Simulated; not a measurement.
Geometry relaxation of C (part 1 of 2)

- system: C (slab, 6 atoms in the cell)
- method: DFT PBE+D3(BJ), scalar-relativistic, plane waves, PAW, PAW set soft_1, no spin polarisation

The structure derives from an entry of the Crystallography Open Database. The input holds or restrains some coordinates.

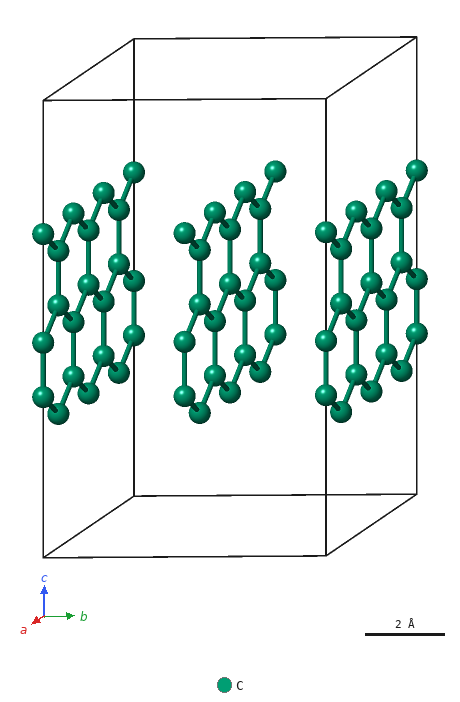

*The structure as given in the input (ball-and-stick view of the 3 × 2 repeat of the cell, with the vacuum cut short, seen slightly off an axis). An atom can appear more than once, as a periodic image.*

Near neighbours in the periodic cell (some may lie outside the picture): C has 2 C at 1.42 Å; C has 3 C at 1.42 Å.

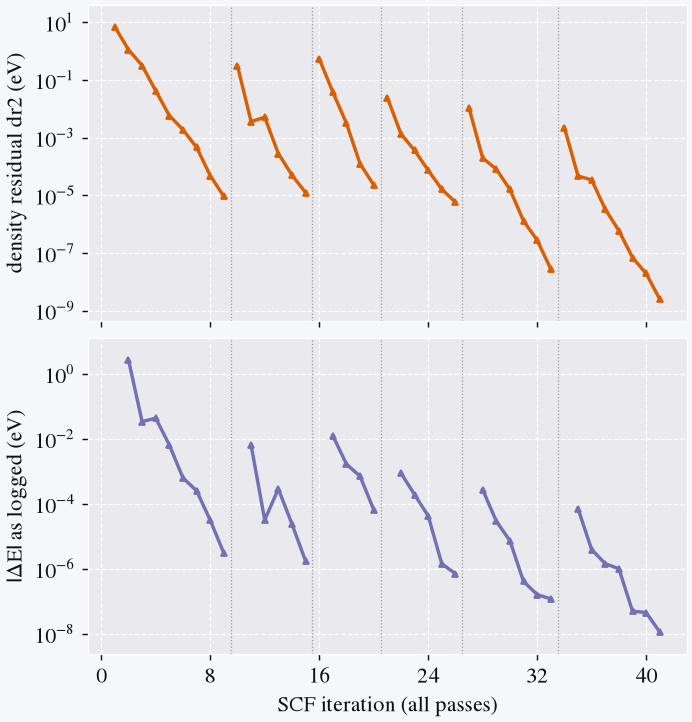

*Convergence of the self-consistent field: density residual dr2 and size of the energy change against the SCF iteration. The dotted lines part the SCF passes of the relaxation: geometry steps, rejected trials and re-solves on a re-selected basis.*

The 6 passes take 5 to 9 iterations each, 41 in all.

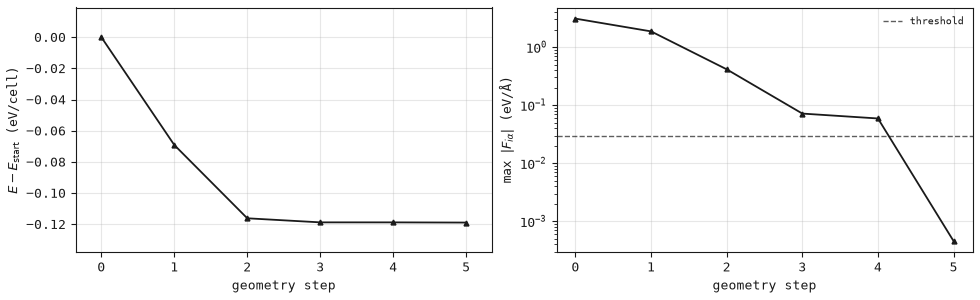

*Progress of the restrained relaxation, step by step (the first geometry is step 0 here and step 1 in the log).*

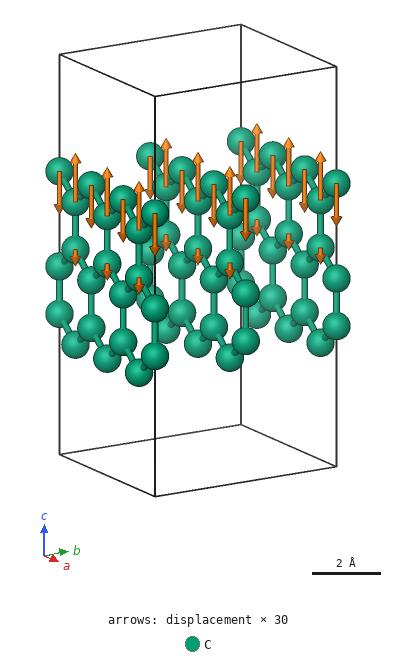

*The starting structure with the displacements as orange arrows, magnified 30 times (ball-and-stick view of the 3 × 2 repeat of the cell, with the vacuum cut short, seen slightly off an axis).*

C5 moves most: 0.049 Å. The cell stays as it was. Among the contacts that change: C4–C5 1.423 → 1.489 Å, C5–C6 1.423 → 1.379 Å, C3–C4 1.423 → 1.415 Å. Among the angles that change: C6–C5–C6 120.0° → 126.7°, C4–C5–C6 120.0° → 116.6°. Over 5 geometry steps the energy falls by 0.119 eV per cell of the calculation. The largest force component left free by the constraints goes from 3.1 to 0.00046 eV/Å. (Atoms are counted from 1 in the order of the input.)

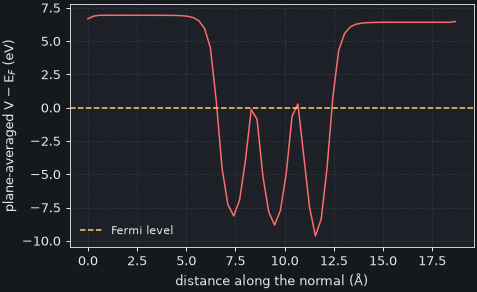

*Plane average of the electrostatic potential energy of an electron across the cell, from the Fermi level.*

The vacuum level lies 6.41 eV above the Fermi level on the upper side and 6.94 eV on the lower.

These pictures come from the run below.

**Input**
```yaml
crystal:
  lattice:
    - [2.4655793251, 0.0, 0.0]
    - [-1.2327896626, 3.3947778258, 0.0]
    - [0.0, 0.0, 18.9793770205]
  atoms:
    - { symbol: C, position: [0.5, 0.0, 0.3688213787] }
    - { symbol: C, position: [0.0, 0.0, 0.4062885605] }
    - { symbol: C, position: [0.0, 0.0, 0.4812664091] }
    - { symbol: C, position: [0.5, 0.0, 0.5187335909] }
    - { symbol: C, position: [0.5, 0.0, 0.5937114395] }
    - { symbol: C, position: [0.0, 0.0, 0.6311786213] }
basis:
  ecutwfc: 420
kpoints:
  mp_grid: { grid: [12, 9, 1] }
hamiltonian:
  xc: pbe
  pseudopotentials: { kind: paw, paw: { folder: soft_1 } }
  dispersion: d3bj
scf:
  occupations: { method: gaussian, width: 0.05 }
output:
  forces: true
  eigenvalues: true
relax:
  adjacent_minimum: "off"
  f_tol: 0.03
  max_steps: 50
  constraints: [{ sites: [0, 1, 2] }]
efield:
  axis: 3
  dipole_correction: true
  ramp_width: 0.04
```

Run as:
```bash
dft run input.yaml --threads 2 --pin off --max-ram 6144MiB --backend cpu --events-out ev --progress --plain --runs-dir out
```

**Output**
```
Warning: crystal.symmetry: narrowed to the stabiliser of the k-point mesh — unitary ops 4 → 2; excluded 2 operations that carry a point of the 12×9×1 mesh (shift [0, 0, 0]) off the mesh (the run samples exactly the mesh kpoints.mp_grid names, as under crystal.symmetry.detect: false, and its converged state has the mesh's symmetry, not the crystal's; ε∞, the Born charges and the force constants of a linear response (`dielectric:` by the response, `phonons.method: dfpt`) are averaged over those of the crystal's operations that the state keeps within a tolerance, where `mesh_tensors`, `unaveraged_element` or `gamma_mean_max_change_ev_ang2` stands beside them; a row that `dielectric.field_direction` solves alone is averaged likewise, with nothing beside; a Γ-centred mesh of equal divisions is mapped onto itself by every operation and keeps the whole group, as does a half-shifted one under kpoints.further_shifts: images)
Engine: dft, aarch64-unknown-linux-gnu
Pseudopotentials: kind: paw
Pseudopotential: C, paw, valence charge 4, recommended cutoff 420 eV (normal), [file]
Functional definition: PBE
  parameter kappa = 0.804
  parameter beta = 0.06672455060314922
  exchange = pbe_x(kappa = kappa, mu = beta*pi^2/3)
  correlation = pbe_c(beta = beta)
Crystal: 6 atoms, lattice volume = 158.859 Å³
Basis set: ecut = 420 eV, 3065 PW (Γ), exchange–correlation on 36×50×256 points (8 copies of the dense FFT grid, shifted against one another)
Bands: 18, of which v1, the nominal top of the filled ones, is band 12 counted from 1 (11 counted from 0)
Symmetry: 2 space group operations
k-points: 55 of 108
Non-local potential: C, projectors of the file, l = 0: 2, l = 1: 2, l = 2: 1
PAW form: soft (Blöchl's): semilocal exchange-correlation on the pseudo side does not see the compensation charge
PAW one-centre angular grid: C, 110 points (default); XC on 64 Gauss nodes
Initial density: superposition of atomic densities (neutral atoms: chi_scale 0, normalization atom)
Initial wavefunctions: pseudopotential atomic-orbital guess
Functional: x = pbe(κ = 0.804, μ = 0.2195149727645171), c = pbe(β = 0.06672455060314922)
SCF iter   1: F=—  HF=-1502.520360 eV  |F-HF|=—  |Δ(HF+E_count)|=         —  Δρ=7.02e-2  dr2=6.89e0  ethr=3.10e-3  p=0.000 e·Å  D=1.91e-14 V/Å  ΔV_dip=-0.00 eV  dr2_dipole=3.94e-6  V_vac-E_F(+/−)=8.71/8.71 eV  ⟨swp⟩=7.6  Hψ=6286  notcnv=0  defer=9
efield: sawtooth ramp at fractional position 0.9800 (placed from the atoms, in the widest stretch of the axis that holds none; the zero of the levels goes with the place), width 0.0400; the density the first Hamiltonian is built on has a dipole p = 0.000 e·Å; the dipole correction subtracts the counter field D = 1.91e-14 V/Å, which shifts the + side's vacuum level by -0.00 eV against the − side's; the planar-averaged density in the ramp window peaks in size at 2.7e-7 e/Å³
preconditioner: auto → LDOS  [metal: Δε(μ)=0.025 eV  Ē_g=13.972 eV  σ=0.050 eV  W_gap=0.26  n_scr=22 (ndim 8)  ℏωp=14.4 eV  f_vac=0.565  D(μ)=6.14/eV (n_scr^D=36)  β→1.0]
SCF iter   2: F=—  HF=-1499.799182 eV  |F-HF|=—  |Δ(HF+E_count)|=    2.72e0  Δρ=1.68e-2  dr2=1.13e0  ethr=3.10e-3  p=-0.000 e·Å  D=-1.39e-4 V/Å  ΔV_dip=0.00 eV  dr2_dipole=2.67e-4  V_vac-E_F(+/−)=8.09/8.09 eV  ⟨swp⟩=3.5  Hψ=2848  notcnv=0  defer=80
SCF iter   3: F=—  HF=-1499.765047 eV  |F-HF|=—  |Δ(HF+E_count)|=   3.41e-2  Δρ=7.55e-3  dr2=3.18e-1  ethr=3.10e-3  p=0.000 e·Å  D=1.42e-4 V/Å  ΔV_dip=-0.00 eV  dr2_dipole=9.95e-5  V_vac-E_F(+/−)=7.70/7.70 eV  ⟨swp⟩=3.0  Hψ=2129  notcnv=0  defer=75
SCF iter   4: F=—  HF=-1499.721511 eV  |F-HF|=—  |Δ(HF+E_count)|=   4.35e-2  Δρ=2.68e-3  dr2=4.21e-2  ethr=1.32e-3  p=-0.000 e·Å  D=-1.57e-4 V/Å  ΔV_dip=0.00 eV  dr2_dipole=1.51e-5  V_vac-E_F(+/−)=7.13/7.12 eV  ⟨swp⟩=2.5  Hψ=1424  notcnv=0  defer=74
SCF iter   5: F=—  HF=-1499.715022 eV  |F-HF|=—  |Δ(HF+E_count)|=   6.49e-3  Δρ=1.49e-3  dr2=5.83e-3  ethr=1.75e-4  p=-0.000 e·Å  D=-1.59e-4 V/Å  ΔV_dip=0.00 eV  dr2_dipole=5.48e-4  V_vac-E_F(+/−)=6.90/6.90 eV  ⟨swp⟩=3.5  Hψ=1941  notcnv=0  defer=73
SCF iter   6: F=—  HF=-1499.714389 eV  |F-HF|=—  |Δ(HF+E_count)|=   6.33e-4  Δρ=8.57e-4  dr2=1.88e-3  ethr=2.43e-5  p=0.000 e·Å  D=7.39e-6 V/Å  ΔV_dip=-0.00 eV  dr2_dipole=3.30e-5  V_vac-E_F(+/−)=6.86/6.86 eV  ⟨swp⟩=1.7  Hψ=1199  notcnv=0  defer=73
SCF iter   7: F=—  HF=-1499.714136 eV  |F-HF|=—  |Δ(HF+E_count)|=   2.53e-4  Δρ=4.01e-4  dr2=4.60e-4  ethr=7.82e-6  p=-0.000 e·Å  D=-4.16e-5 V/Å  ΔV_dip=0.00 eV  dr2_dipole=6.87e-5  V_vac-E_F(+/−)=6.85/6.85 eV  ⟨swp⟩=2.6  Hψ=1476  notcnv=0  defer=73
SCF iter   8: F=—  HF=-1499.714105 eV  |F-HF|=—  |Δ(HF+E_count)|=   3.15e-5  Δρ=1.27e-4  dr2=4.80e-5  ethr=1.92e-6  p=0.000 e·Å  D=1.88e-5 V/Å  ΔV_dip=-0.00 eV  dr2_dipole=5.52e-6  V_vac-E_F(+/−)=6.85/6.85 eV  ⟨swp⟩=2.2  Hψ=1217  notcnv=0  defer=73
SCF iter   9: F=-1499.714095 eV  HF=-1499.714102 eV  |F-HF|=6.53e-6  |Δ(HF+E_count)|=   3.03e-6  Δρ=6.52e-5  dr2=9.15e-6  ethr=9.38e-8  p=-0.000 e·Å  D=-5.34e-6 V/Å  ΔV_dip=0.00 eV  dr2_dipole=1.48e-6  V_vac-E_F(+/−)=6.87/6.87 eV  ⟨swp⟩=14.4  Hψ=6544  notcnv=0
SCF 1 converged in 9 iterations: F = -1499.714095 eV  dr2 = 9.15e-6
  greatest PAW one-centre occupation: 0.693 electrons in one spin orbital (limit 2), on the C atom at site 0 (counted from 0), in its partial waves of l = 0
relax step   1: F+E_penalty+E_count = -1499.71409544 eV  Δ(F+E_penalty+E_count) = +0.000e0 eV  max|allowed force component| = 3.089e0 eV/Å  Δτ_max = 0.0000 Å  (9 SCF iters, dr2 threshold 2.25e-5 eV, accepted)
Initial density: handed on by an earlier stage of this run
Initial wavefunctions: those handed on with the density
iter 1 solved again at ethr=1.34e-3 eV; its pass at ethr=3.10e-3 eV (dr2=3.21e-1 eV) is discarded
SCF iter   1: F=—  HF=-1499.790081 eV  |F-HF|=—  |Δ(HF+E_count)|=         —  Δρ=5.27e-3  dr2=3.09e-1  ethr=1.34e-3  p=-0.000 e·Å  D=-5.34e-6 V/Å  ΔV_dip=0.00 eV  dr2_dipole=1.43e-1  V_vac-E_F(+/−)=6.84/6.84 eV  ⟨swp⟩=1.0  Hψ=3441  notcnv=0  defer=71
efield: sawtooth ramp at fractional position 0.9800 (handed on by an earlier solve), width 0.0400; the density the first Hamiltonian is built on has a dipole p = -0.000 e·Å; the dipole correction subtracts the counter field D = -5.34e-6 V/Å, which shifts the + side's vacuum level by +0.00 eV against the − side's; the planar-averaged density in the ramp window peaks in size at 2.2e-7 e/Å³
preconditioner: auto → LDOS  [metal: Δε(μ)=0.018 eV  Ē_g=13.214 eV  σ=0.050 eV  W_gap=0.20  n_scr=22 (ndim 8)  ℏωp=14.4 eV  f_vac=0.574  D(μ)=4.87/eV (n_scr^D=32)  β→1.0]
SCF iter   2: F=—  HF=-1499.783572 eV  |F-HF|=—  |Δ(HF+E_count)|=   6.51e-3  Δρ=1.35e-3  dr2=3.61e-3  ethr=1.29e-3  p=0.007 e·Å  D=8.24e-3 V/Å  ΔV_dip=-0.16 eV  dr2_dipole=5.10e-4  V_vac-E_F(+/−)=6.74/6.90 eV  ⟨swp⟩=1.8  Hψ=976  notcnv=0  defer=71
SCF iter   3: F=—  HF=-1499.783603 eV  |F-HF|=—  |Δ(HF+E_count)|=   3.19e-5  Δρ=1.01e-3  dr2=5.09e-3  ethr=1.51e-5  p=0.008 e·Å  D=8.64e-3 V/Å  ΔV_dip=-0.16 eV  dr2_dipole=1.61e-3  V_vac-E_F(+/−)=6.74/6.91 eV  ⟨swp⟩=2.0  Hψ=1756  notcnv=0  defer=71
SCF iter   4: F=—  HF=-1499.783314 eV  |F-HF|=—  |Δ(HF+E_count)|=   2.90e-4  Δρ=2.80e-4  dr2=2.79e-4  ethr=1.51e-5  p=0.008 e·Å  D=8.67e-3 V/Å  ΔV_dip=-0.16 eV  dr2_dipole=9.99e-7  V_vac-E_F(+/−)=6.74/6.90 eV  ⟨swp⟩=1.8  Hψ=1177  notcnv=0  defer=71
SCF iter   5: F=—  HF=-1499.783290 eV  |F-HF|=—  |Δ(HF+E_count)|=   2.40e-5  Δρ=1.25e-4  dr2=5.03e-5  ethr=4.17e-7  p=0.008 e·Å  D=9.41e-3 V/Å  ΔV_dip=-0.18 eV  dr2_dipole=2.00e-6  V_vac-E_F(+/−)=6.73/6.91 eV  ⟨swp⟩=11.5  Hψ=6185  notcnv=0
SCF iter   6: F=-1499.783275 eV  HF=-1499.783288 eV  |F-HF|=1.28e-5  |Δ(HF+E_count)|=   1.74e-6  Δρ=4.91e-5  dr2=1.24e-5  ethr=2.10e-7  p=0.008 e·Å  D=9.55e-3 V/Å  ΔV_dip=-0.18 eV  dr2_dipole=4.01e-6  V_vac-E_F(+/−)=6.73/6.91 eV  ⟨swp⟩=8.3  Hψ=4654  notcnv=0
SCF 2 converged in 6 iterations: F = -1499.783275 eV  dr2 = 1.24e-5
  greatest PAW one-centre occupation: 0.696 electrons in one spin orbital (limit 2), on the C atom at site 5 (counted from 0), in its partial waves of l = 0
relax step   2: F+E_penalty+E_count = -1499.78327540 eV  Δ(F+E_penalty+E_count) = -6.918e-2 eV  max|allowed force component| = 1.862e0 eV/Å  Δτ_max = 0.0178 Å  (6 SCF iters, dr2 threshold 1.00e-4 eV, accepted)
iter 1 solved again at ethr=2.43e-3 eV; its pass at ethr=3.10e-3 eV (dr2=5.84e-1 eV) is discarded
SCF iter   1: F=—  HF=-1499.845215 eV  |F-HF|=—  |Δ(HF+E_count)|=         —  Δρ=7.42e-3  dr2=5.50e-1  ethr=2.43e-3  p=0.008 e·Å  D=9.55e-3 V/Å  ΔV_dip=-0.18 eV  dr2_dipole=2.52e-1  V_vac-E_F(+/−)=6.71/6.89 eV  ⟨swp⟩=1.0  Hψ=3829  notcnv=0  defer=68
efield: sawtooth ramp at fractional position 0.9800 (handed on by an earlier solve), width 0.0400; the density the first Hamiltonian is built on has a dipole p = 0.008 e·Å; the dipole correction subtracts the counter field D = 9.55e-3 V/Å, which shifts the + side's vacuum level by -0.18 eV against the − side's; the planar-averaged density in the ramp window peaks in size at 8.4e-7 e/Å³
preconditioner: auto → LDOS  [metal: Δε(μ)=0.010 eV  Ē_g=13.273 eV  σ=0.050 eV  W_gap=0.12  n_scr=22 (ndim 8)  ℏωp=14.4 eV  f_vac=0.575  D(μ)=5.66/eV (n_scr^D=36)  β→1.0]
SCF iter   2: F=—  HF=-1499.832630 eV  |F-HF|=—  |Δ(HF+E_count)|=   1.26e-2  Δρ=3.18e-3  dr2=3.84e-2  ethr=2.29e-3  p=0.018 e·Å  D=2.04e-2 V/Å  ΔV_dip=-0.39 eV  dr2_dipole=1.34e-2  V_vac-E_F(+/−)=6.54/6.92 eV  ⟨swp⟩=1.6  Hψ=971  notcnv=0  defer=68
SCF iter   3: F=—  HF=-1499.830948 eV  |F-HF|=—  |Δ(HF+E_count)|=   1.68e-3  Δρ=1.62e-3  dr2=3.13e-3  ethr=1.60e-4  p=0.020 e·Å  D=2.24e-2 V/Å  ΔV_dip=-0.43 eV  dr2_dipole=1.15e-5  V_vac-E_F(+/−)=6.53/6.95 eV  ⟨swp⟩=2.2  Hψ=1766  notcnv=0  defer=69
SCF iter   4: F=—  HF=-1499.830239 eV  |F-HF|=—  |Δ(HF+E_count)|=   7.09e-4  Δρ=2.46e-4  dr2=1.23e-4  ethr=1.30e-5  p=0.020 e·Å  D=2.30e-2 V/Å  ΔV_dip=-0.44 eV  dr2_dipole=1.42e-5  V_vac-E_F(+/−)=6.50/6.94 eV  ⟨swp⟩=2.0  Hψ=1656  notcnv=0  defer=69
SCF iter   5: F=-1499.830295 eV  HF=-1499.830306 eV  |F-HF|=1.08e-5  |Δ(HF+E_count)|=   6.67e-5  Δρ=9.29e-5  dr2=2.28e-5  ethr=4.17e-7  p=0.020 e·Å  D=2.33e-2 V/Å  ΔV_dip=-0.44 eV  dr2_dipole=3.38e-7  V_vac-E_F(+/−)=6.50/6.94 eV  ⟨swp⟩=11.9  Hψ=6008  notcnv=0
SCF 3 converged in 5 iterations: F = -1499.830295 eV  dr2 = 2.28e-5
  greatest PAW one-centre occupation: 0.698 electrons in one spin orbital (limit 2), on the C atom at site 5 (counted from 0), in its partial waves of l = 0
relax step   3: F+E_penalty+E_count = -1499.83029507 eV  Δ(F+E_penalty+E_count) = -4.702e-2 eV  max|allowed force component| = 4.138e-1 eV/Å  Δτ_max = 0.0239 Å  (5 SCF iters, dr2 threshold 1.00e-4 eV, accepted)
```

Time and hardware: a run of the PBE+D3(BJ) relaxation behind this (6 atoms in its input) needed 91 s of wall time on 2 threads of Arm Neoverse N1, with a peak memory of 0.43 GiB. The host was shared, so the time is rough. The program was a development build.
